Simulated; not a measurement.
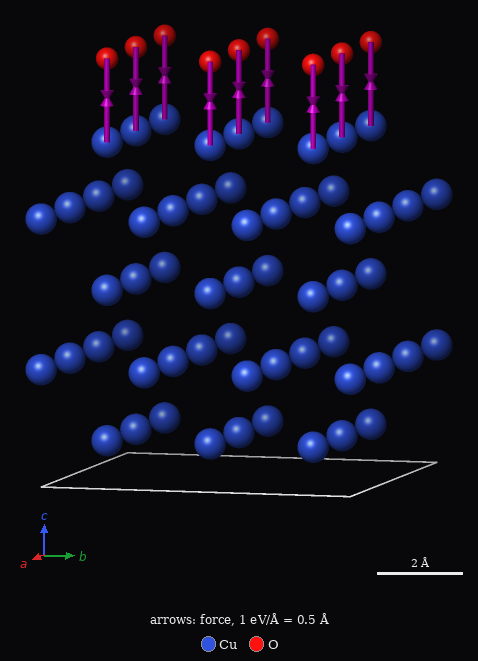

Starting geometry of a slab of composition Cu₅O (cut from the Fm-3m phase) with the computed forces as purple arrows. A ball-and-stick model of the 3 × 3 repeat of the cell, outlined in the plane, without the vacuum, seen slightly off an axis.

Case: O put at a top Cu site. The slab is the (1 0 0) face of Cu with O on it. 2 atoms are held fixed.

Level of theory: DFT PBEsol, scalar-relativistic, plane waves, PAW. (plane-wave cutoff 420 eV; k-point mesh 11 × 11 × 1; occupations gaussian; smearing width 0.1 eV; no spin polarisation; dipole correction; atoms relaxed in a fixed cell; force threshold 0.03 eV/Å; at most 70 steps)

Q: What follows when this structure is relaxed?

A: It isn't relaxed: the largest force vector, on a Cu atom, is 2.28 eV/Å. The atoms end up moving mostly along the starting forces (cosine between the two patterns 0.93). The largest move is that of the O atom, 0.16 Å along the normal (−c). By element the largest moves are O 0.16 Å, Cu 0.08 Å. The cell doesn't change. Among the contacts that change: Cu–O 1.980 → 1.736 Å, Cu–Cu 2.479 → 2.530 Å, Cu–Cu 2.523 → 2.528 Å. Over 3 accepted moves (5 points after the start) the energy falls by 0.332 eV per cell of the calculation. Largest force component left free by the constraints: 2.3 eV/Å at the start, 0.018 eV/Å at the end. The line search rejected the trial step at point 2 of the run, counted from 0. 1 step only repeated the SCF at the same geometry.

Limits of the set-up: the cell has an odd number of electrons but was run without spin polarisation; the periodic images lie only 2.5 Å apart, so the values are limited by the cell's size.

Run time: the PBEsol relaxation behind this (6 atoms in its input) took 82 s of wall time on one thread of Intel Xeon 6975P-C (Granite Rapids), with a peak memory of 0.5 GiB. The command was `dft run input.yaml --threads 1 --pin off --max-ram 2560MiB --backend cpu --events-out ev --progress --plain --runs-dir out`. The host was shared, so the time is rough. The program was a development build.
